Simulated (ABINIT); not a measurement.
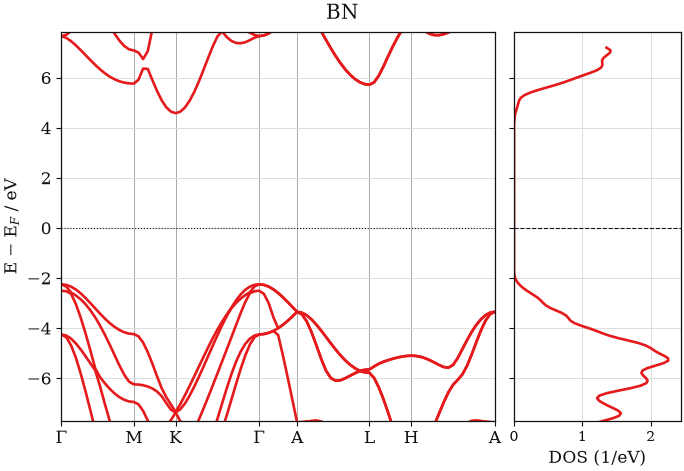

Band structure and density of states. Energies are counted from the Fermi level. The path runs straight from each named point to the next. The DOS curve is built from the levels of the k mesh with Gaussians 0.55 eV wide, which also blur the band edges; ripples of that width can come from the mesh.

What lattice type does the k path imply?

Answer. A hexagonal (primitive) lattice: the path Γ–M–K–Γ–A–L–H–A runs through the special points of its Brillouin zone.

The material is wurtzite BN, space group P6_3mc, 4 atoms in the cell; a = 2.554 Å, c = 4.227 Å (hexagonal axes).

ABINIT; TB-mBJ, JTH PAW LDA v2.0, no spin polarisation, no spin-orbit coupling, 12×12×6 k mesh, 844 eV cutoff.

What does the band structure say about the gap?

Answer. The material is gapped. The gap along this path is 6.83 eV and indirect, from the valence-band top at Γ to the conduction-band bottom at K; the smallest direct gap is 9.70 eV, between Γ and M.

How many bands meet at the valence-band top?

Answer. Two bands meet at the valence-band top at Γ: it is doubly degenerate (spin aside).

What are the direct gaps at K, M and Γ?

Answer. The direct gaps are 11.93 eV at K, 10.00 eV at M and 9.91 eV at Γ.

The constant c of TB-mBJ comes from the pseudo density here, which moves gaps by up to 0.3 eV between sets of potentials. The PAW data sets were made with another functional. The usual form of BN is layered hexagonal.

Time and hardware: the TB-mBJ band structure behind this (4 atoms in its input) took 6.9 min of wall time on one thread of Arm Neoverse V2. The command was `abinit run.abi > log 2>&1`. The host was shared, so the time is rough.
